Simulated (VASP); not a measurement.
System: InSe, space group P-6m2 (No. 187), 8 atoms in the cell, volume scaled by a factor 0.92.

```cif
data_structure
_symmetry_space_group_name_H-M 'P 1'
_symmetry_Int_Tables_number 1
_cell_length_a 3.9364
_cell_length_b 3.9364
_cell_length_c 17.5572
_cell_angle_alpha 90.000
_cell_angle_beta 90.000
_cell_angle_gamma 120.000
_cell_volume 235.60
loop_
_atom_site_label
_atom_site_type_symbol
_atom_site_fract_x
_atom_site_fract_y
_atom_site_fract_z
_atom_site_occupancy
In1 In 0.33333 0.66667 0.07739 1
In2 In 0.33333 0.66667 0.92261 1
In3 In 0.00000 0.00000 0.42261 1
In4 In 0.00000 0.00000 0.57739 1
Se1 Se 0.33333 0.66667 0.35298 1
Se2 Se 0.33333 0.66667 0.64702 1
Se3 Se 0.66667 0.33333 0.14700 1
Se4 Se 0.66667 0.33333 0.85300 1
```

Level of theory: AM05, VASP PAW PBE potentials, release 54 (In_d, Se), no spin polarisation, no spin-orbit coupling, 8×8×2 k mesh in the self-consistent step, 520 eV cutoff, Gaussian smearing of 0.1 eV; code VASP 6.6.1.

What does the calculation give for the electronic structure?

There is a gap; over the k points computed it is 0.93 eV. By projected weight, the top eV of the valence band is Se p (63 %) and In p (26 %); the bottom eV of the conduction band is Se p (35 %), In s (25 %) and In p (17 %). The tallest peak in the window is at −6.3 eV.

The density of states was taken on a 12×12×3 mesh with the tetrahedron method. The PAW data sets were made with another functional. Spin-orbit coupling is left out, which matters for In and Se. LDA, GGA and most meta-GGA functionals understate gaps. Most measured crystals of this composition in the Crystallography Open Database have another space group (No. 160).

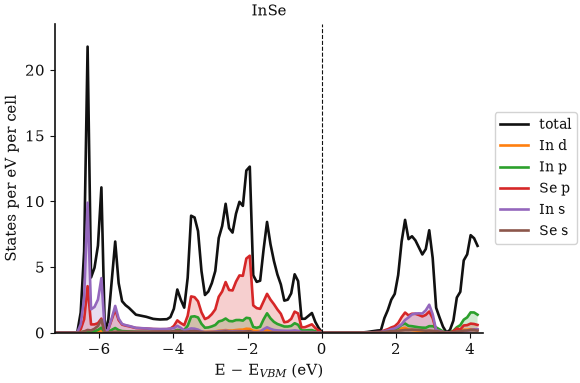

Density of states. Energies are counted from the top of the valence band. The partial curves are projected inside the PAW spheres; the rest of the total lies in parts that aren't drawn and between the spheres.

The VASP run behind this (8 atoms in its input) needed 8.4 min (wall time) on one MPI rank of Intel Xeon 6975P-C (Granite Rapids). Launch command: `mpirun -np 1 vasp_std > vasp.out`. The host was shared, so the time is rough.
